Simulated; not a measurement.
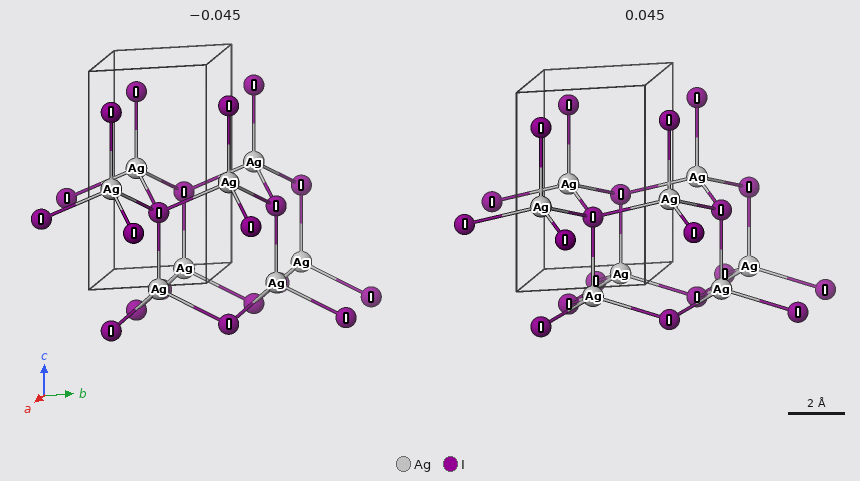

Crystalline AgI (set up in P6_3mc), under biaxial strain in the a–b plane (c and atoms relaxed), with energies (extrapolated to zero smearing) counted from the relaxed crystal, which is the row at zero. The picture shows the first and the last member. Style: ball-and-stick. Shown: the cell of the calculation, repeated 2 × 2 × 1 with one cell outlined, slightly off an axis.

Computed with an electronic-structure code: DFT PBE, scalar-relativistic, plane waves, PAW. Set-up: plane-wave cutoff 420 eV; k-point mesh 6 × 6 × 4; occupations gaussian; smearing width 0.02 eV; no spin polarisation; force threshold 0.008 eV/Å.

| strain | energy (meV/atom) | a (Å) | c (Å) | band gap (eV) |
| --- | --- | --- | --- | --- |
| −0.045 | 16.47 | 4.475 | 8.028 | 1.26 |
| −0.03 | ? | ? | ? | ? |
| −0.015 | 1.83 | 4.616 | 7.781 | 1.34 |
| 0.0 | 0.00 | 4.686 | 7.661 | 1.37 |
| 0.015 | 1.92 | 4.757 | 7.546 | 1.38 |
| 0.03 | 7.53 | 4.827 | 7.434 | 1.40 |
| 0.045 | 16.62 | 4.897 | 7.321 | 1.41 |

> One row is withheld. What does the calculation give there?

A parabola through three neighbouring rows (−0.045, −0.015, 0.0) gives, with Lagrange weights, (0.3333)(16.47) + (1.0000)(1.83) + (−0.3333)(0.00) = 7.32 meV/atom. The calculation gives 7.35 meV/atom (a = 4.546 Å, c = 7.903 Å). The estimate is 0.03 meV/atom too low. For the gap a parabola through the rows −0.045, −0.015, 0.0 gives 1.30 eV, and the calculation 1.31 eV (semilocal gaps, lower than measured ones as a rule). From the first member to the last: Ag–I 2.817 → 2.905 Å, Ag–I 2.848 → 2.927 Å.

The whole series:

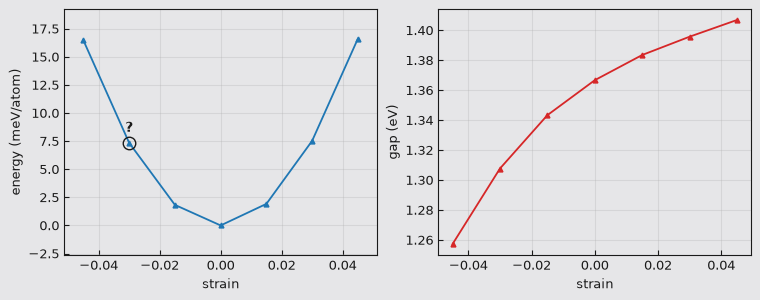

Wall times with 4 atoms in the input, where recorded: PBE single point, 13 s on one thread of Arm Neoverse V2; PBE cell relaxation (6 runs), 57 to 68 s each on one thread of Arm Neoverse V1. Launch command: `dft run input.yaml --threads 1 --pin off --max-ram 2560MiB --backend cpu --events-out ev --progress --plain --runs-dir out`. Each time covers all that its run computed. The hosts were shared, and the program was a development build.
